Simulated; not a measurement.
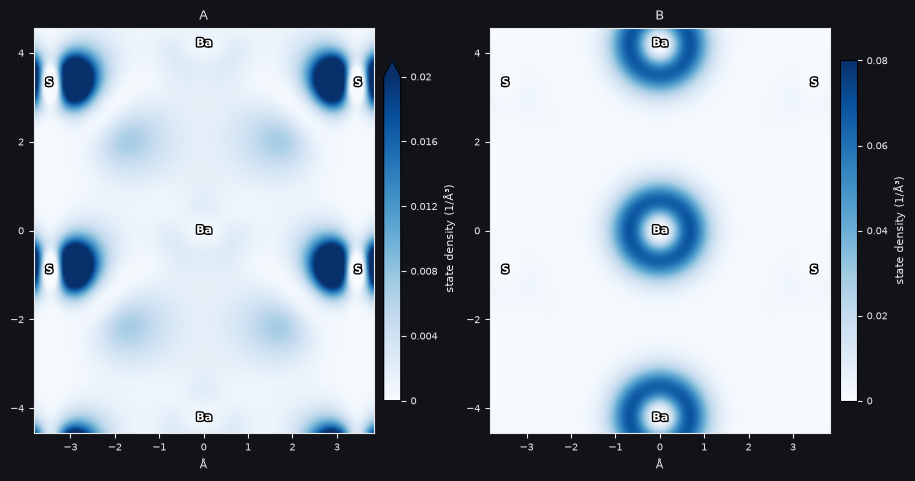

BaS$_{3}$: densities of the states in two energy windows, on the (010) plane of the conventional cell.

Space group P-42_1m. The cell comes from a database of computed structures, not from a measurement.

Method: DFT r2SCAN, scalar-relativistic, plane waves, PAW.

Core electrons are frozen (PAW), so the fields are smoothed inside the atomic spheres.

Q: The windows, about the valence-band maximum, are −13.0 to −11.9 eV and −0.6 to 0.0 eV. Which panel shows which?

A: Panel A: −0.6 to 0.0 eV, the top of the valence band, mainly S 3p (over 95 %).
Panel B: −13.0 to −11.9 eV, a separate group of bands, mainly Ba 5p (85 %) and S 3s (10 %).
The characters are Löwdin shares on a minimal set of atomic orbitals.

Cost of the run: 33 s on 2 threads of Arm Neoverse N1 (shared host), peak memory 0.79 GiB.
